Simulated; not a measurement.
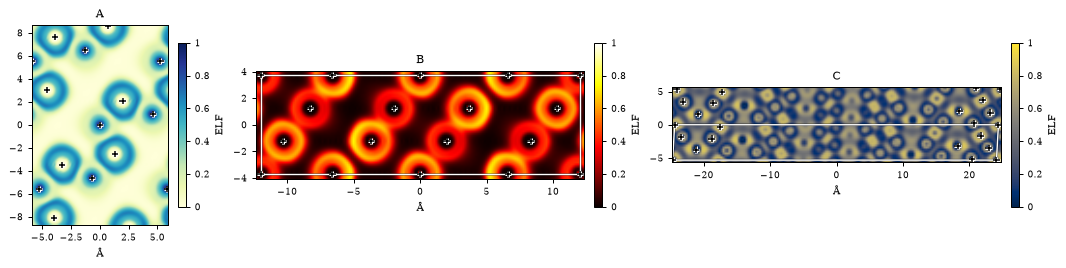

The ELF of 3 systems, each on a plane through atoms (crosses mark nuclei in the plane).

Theory: DFT PBE, scalar-relativistic, plane waves, PAW.

System 1: Ti$_{5}$Al$_{2}$C$_{3}$, the (111) plane of the conventional cell. Space group R-3m; a structure from a database of computed crystals, not necessarily the ambient phase; computed without spin polarisation.

```cif
data_structure
_symmetry_space_group_name_H-M 'P 1'
_symmetry_Int_Tables_number 1
_cell_length_a 3.0739
_cell_length_b 3.0739
_cell_length_c 48.6129
_cell_angle_alpha 90.000
_cell_angle_beta 90.000
_cell_angle_gamma 120.000
_cell_volume 397.80
loop_
_atom_site_label
_atom_site_type_symbol
_atom_site_fract_x
_atom_site_fract_y
_atom_site_fract_z
_atom_site_occupancy
Ti1 Ti 0.33333 0.66667 0.16667 1
Ti2 Ti 0.00000 0.00000 0.50000 1
Ti3 Ti 0.66667 0.33333 0.83333 1
Ti4 Ti 0.66667 0.33333 0.11796 1
Ti5 Ti 0.33333 0.66667 0.45129 1
Ti6 Ti 0.00000 0.00000 0.78462 1
Ti7 Ti 0.66667 0.33333 0.02354 1
Ti8 Ti 0.33333 0.66667 0.35687 1
Ti9 Ti 0.00000 0.00000 0.69021 1
Ti10 Ti 0.00000 0.00000 0.30979 1
Ti11 Ti 0.66667 0.33333 0.64313 1
Ti12 Ti 0.33333 0.66667 0.97646 1
Ti13 Ti 0.00000 0.00000 0.21538 1
Ti14 Ti 0.66667 0.33333 0.54871 1
Ti15 Ti 0.33333 0.66667 0.88204 1
Al1 Al 0.33333 0.66667 0.26278 1
Al2 Al 0.00000 0.00000 0.59611 1
Al3 Al 0.66667 0.33333 0.92945 1
Al4 Al 0.33333 0.66667 0.07055 1
Al5 Al 0.00000 0.00000 0.40389 1
Al6 Al 0.66667 0.33333 0.73722 1
C1 C 0.66667 0.33333 0.19330 1
C2 C 0.33333 0.66667 0.52663 1
C3 C 0.00000 0.00000 0.85996 1
C4 C 0.00000 0.00000 0.14004 1
C5 C 0.66667 0.33333 0.47337 1
C6 C 0.33333 0.66667 0.80670 1
C7 C 0.00000 0.00000 0.00000 1
C8 C 0.66667 0.33333 0.33333 1
C9 C 0.33333 0.66667 0.66667 1
```

System 2: GeSb$_{4}$Te$_{7}$, the (110) plane of the conventional cell. Space group P-3m1; a structure from a database of computed crystals, not necessarily the ambient phase; changed on purpose from its base cell (volume × 0.97, shape and atoms relaxed).

```cif
data_structure
_symmetry_space_group_name_H-M 'P 1'
_symmetry_Int_Tables_number 1
_cell_length_a 4.3041
_cell_length_b 4.3041
_cell_length_c 24.0131
_cell_angle_alpha 90.000
_cell_angle_beta 90.000
_cell_angle_gamma 120.000
_cell_volume 385.26
loop_
_atom_site_label
_atom_site_type_symbol
_atom_site_fract_x
_atom_site_fract_y
_atom_site_fract_z
_atom_site_occupancy
Ge1 Ge 0.00000 0.00000 0.50000 1
Sb1 Sb 0.66667 0.33333 0.91710 1
Sb2 Sb 0.33333 0.66667 0.34593 1
Sb3 Sb 0.33333 0.66667 0.08290 1
Sb4 Sb 0.66667 0.33333 0.65407 1
Te1 Te 0.33333 0.66667 0.84575 1
Te2 Te 0.66667 0.33333 0.15425 1
Te3 Te 0.00000 0.00000 0.72519 1
Te4 Te 0.66667 0.33333 0.42977 1
Te5 Te 0.33333 0.66667 0.57023 1
Te6 Te 0.00000 0.00000 0.00000 1
Te7 Te 0.00000 0.00000 0.27481 1
```

System 3: CdTe, the (11̄0) plane of the calculation cell. Space group P6₃mc; a structure from a database of computed crystals, not necessarily the ambient phase.

```xyz
36
Lattice="0.0000 8.1003 7.6655 -7.0151 -4.0502 7.6655 7.0151 -4.0502 7.6655" Properties=species:S:1:pos:R:3 pbc="T T T"
Cd   -2.3383   -1.3500    7.6673
Cd    2.3383   -1.3500   15.3327
Cd    2.3383   -1.3500    7.6673
Cd    0.0000   -5.4002   15.3327
Cd    0.0000    2.7001    7.6673
Cd    0.0000    2.7001   15.3327
Cd    4.6767    2.7001   15.3327
Cd   -2.3383   -1.3500   15.3327
Cd   -4.6767    2.7001   15.3327
Cd    0.0000   -2.7001   11.4998
Cd   -2.3383    1.3500   11.4998
Cd    4.6768   -2.7001   11.4999
Cd   -4.6768   -2.7001   11.4999
Cd    2.3383    1.3500   11.4998
Cd    2.3384    1.3501   19.1654
Cd    0.0000    5.4003   11.4999
Cd    0.0000   -2.7002   19.1654
Cd   -2.3384    1.3501   19.1654
Te   -2.3383   -1.3500   10.5384
Te   -4.6767    2.7001   10.5384
Te    2.3383   -1.3500   10.5384
Te    0.0000    2.7001    2.8729
Te    0.0000    2.7001   10.5384
Te    0.0000   -5.4002   10.5384
Te   -2.3383   -1.3500    2.8729
Te    4.6767    2.7001   10.5384
Te    2.3383   -1.3500    2.8729
Te    0.0000   -2.7002   14.3711
Te   -2.3384    1.3501   14.3711
Te   -2.3383    1.3500    6.7055
Te    2.3383    1.3500    6.7055
Te    2.3384    1.3501   14.3711
Te   -4.6768   -2.7001    6.7056
Te    0.0000   -2.7001    6.7055
Te    0.0000    5.4003    6.7056
Te    4.6768   -2.7001    6.7056
```

Question: Which map belongs to which system?

Answer: Panel A is system 3, CdTe: the plane holds Cd and Te. Cd–Te (2.87 Å): the ELF is about 0.50 at the midpoint and 0.15 at its lowest between the atoms. Panel B is system 2, GeSb$_{4}$Te$_{7}$: the plane holds Ge, Sb and Te. Ge–Te (3.00 Å): the ELF peaks at about 0.65 in the valence shell of Te, 1.3 Å from its nucleus, and is about 0.55 at the midpoint. Panel C is system 1, Ti$_{5}$Al$_{2}$C$_{3}$: the plane holds Ti, Al and C. Ti–C (2.07 Å): the ELF peaks at about 0.80 in the valence shell of C, 0.7 Å from its nucleus, and is about 0.30 at the midpoint.

Wall-clock times: PBE single point (36 atoms), 63 s on 4 threads of Arm Neoverse V2; PBE fixed-volume relaxation (12 atoms), 3 min on 4 threads of virtual AMD Turin (Zen 5); PBE cell relaxation (10 atoms), 8.6 min on 2 threads of Intel Xeon at 2.5 GHz (Skylake/Cascade Lake). Launch command of the longest: `dft run input.yaml --threads 2 --pin off --max-ram 5120MiB --backend cpu --events-out ev --progress --plain --runs-dir out`. Each time covers all that its run computed. The hosts were shared, and the program was a development build.
